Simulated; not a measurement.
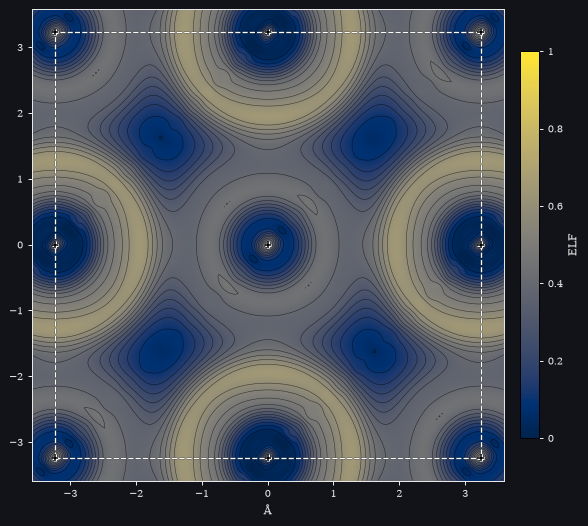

The ELF on a plane through atoms (crosses mark nuclei in the plane).

These are results of Kohn-Sham DFT of a periodic cell, HSE06 form with a typed share of exact exchange, built-in PAW, not measurements.

Candidates:
A. As, a = 2.70 Å, b = 2.70 Å, c = 2.70 Å, α = 90.00°, β = 90.00°, γ = 90.00°. Space group Pm-3m; a cell that goes back to a database of computed crystals (as listed there, or changed since), not necessarily the ambient phase.
B. GaN, a = 4.27 Å, b = 4.27 Å, c = 4.27 Å, α = 90.00°, β = 90.00°, γ = 90.00°. Space group Fm-3m; a cell that goes back to a database of computed crystals (as listed there, or changed since), not necessarily the ambient phase; computed pressure about −15 GPa in this cell.
C. BiTe, a = 6.47 Å, b = 6.47 Å, c = 6.47 Å, α = 90.00°, β = 90.00°, γ = 90.00°. Space group Fm-3m.

### Which system is this?

Candidate C: BiTe on the (001) plane of the conventional cell, which holds Bi and Te. Bi–Te (3.23 Å): the ELF peaks at about 0.65 in the valence shell of Te, 1.3 Å from its nucleus, and drops to about 0.40 between the two atoms.

Cost: 3 timed runs behind this took 4.2 to 22 s of wall time each, on 2 threads of various Arm Neoverse and Intel Xeon processors. Launch command: `dft run input.yaml --threads 2 --pin off --max-ram 5632MiB --backend cpu --events-out ev --progress --plain --runs-dir out`. The hosts were shared with other jobs. The program was a development build.
